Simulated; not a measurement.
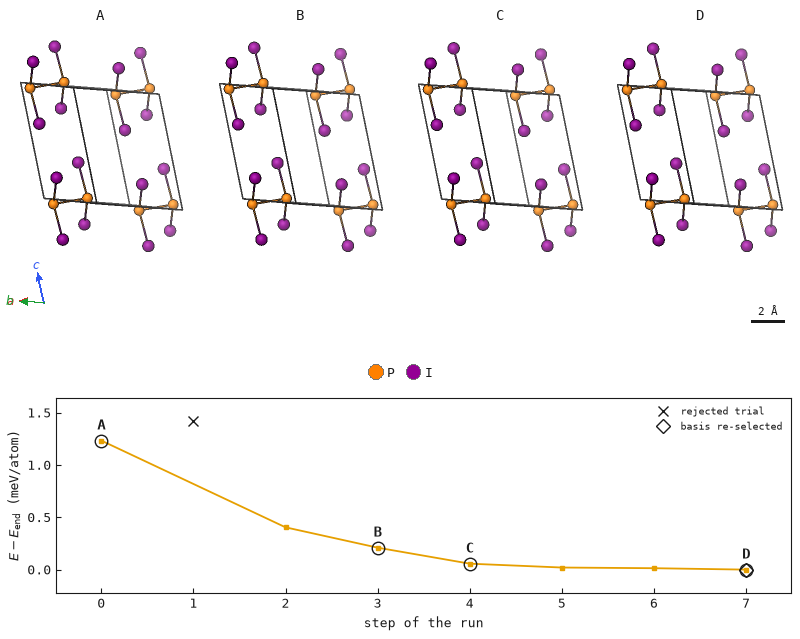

Frames of a relaxation of solid PI2 (set up in P-1), marked on the history of the run. Style: ball-and-stick. Shown: the cell of the calculation, from a free direction.

Case: relaxed again at another level of theory.

Method: DFT PBEsol, scalar-relativistic, plane waves, PAW. (plane-wave cutoff 420 eV; k-point mesh 6 × 4 × 4; occupations gaussian; smearing width 0.02 eV; no spin polarisation; cell and atoms relaxed; force threshold 0.02 eV/Å; at most 50 steps)

> Describe the path.

After 5 accepted moves (7 points after the start) the energy has fallen by 1.2 meV per atom. Largest force component: 0.11 eV/Å at the start, 0.004 eV/Å at the end. The pressure goes from −0.39 to −0.01 GPa. The line search rejected the trial step at point 1 of the run, counted from 0. The SCF was repeated once at an unchanged geometry on a basis and grid sized afresh for the cell, which shifted the energy by less than 0.05 meV per atom at most. The largest moves relative to the cell, 0.063 Å, are those of P atoms. Largest moves by element: P 0.063 Å, I 0.052 Å. The drawn cell changes as follows: a 4.359 → 4.356 Å (−0.1 %), b 6.974 → 7.078 Å (+1.5 %), c 7.292 → 7.220 Å (−1.0 %), β 74.6° → 75.2°, γ 82.3° → 80.1°; the volume changes by +0.2 %. Near-neighbour distances that change, for instance: P–P 2.242 → 2.230 Å, I–P 2.499 → 2.489 Å. The space group stays P-1 (No. 2). Cost: 2.3 min on 2 threads of Arm Neoverse V1 (shared host), peak memory 0.7 GiB. Energy changes below include the shifts from bases selected anew. From step 0 to 3: I atoms move most (0.02 Å), volume −0.2 %, energy −1.0 meV per atom. From step 3 to 4: P atoms move most (0.02 Å), volume +0.2 %, energy −0.2 meV per atom. From step 4 to 7: P atoms move most (0.02 Å), volume +0.3 %, energy −0.1 meV per atom.

```json
{"step": "0", "E − E(0), meV/atom": "0.00", "largest force component, eV/Å": "0.1082", "pressure, GPa": "-0.39", "volume, Å³/atom": "35.010", "note": ""}
{"step": "1", "E − E(0), meV/atom": "0.18", "largest force component, eV/Å": "0.1111", "pressure, GPa": "0.22", "volume, Å³/atom": "34.809", "note": "rejected"}
{"step": "2", "E − E(0), meV/atom": "-0.83", "largest force component, eV/Å": "0.0312", "pressure, GPa": "-0.06", "volume, Å³/atom": "34.842", "note": ""}
{"step": "3", "E − E(0), meV/atom": "-1.02", "largest force component, eV/Å": "0.0329", "pressure, GPa": "-0.05", "volume, Å³/atom": "34.935", "note": ""}
{"step": "4", "E − E(0), meV/atom": "-1.18", "largest force component, eV/Å": "0.0075", "pressure, GPa": "0.01", "volume, Å³/atom": "34.987", "note": ""}
{"step": "5", "E − E(0), meV/atom": "-1.21", "largest force component, eV/Å": "0.0094", "pressure, GPa": "0.00", "volume, Å³/atom": "35.091", "note": ""}
{"step": "6", "E − E(0), meV/atom": "-1.22", "largest force component, eV/Å": "0.0042", "pressure, GPa": "-0.01", "volume, Å³/atom": "35.079", "note": ""}
{"step": "7", "E − E(0), meV/atom": "-1.23", "largest force component, eV/Å": "0.0040", "pressure, GPa": "-0.01", "volume, Å³/atom": "35.079", "note": "same geometry, new basis"}
```
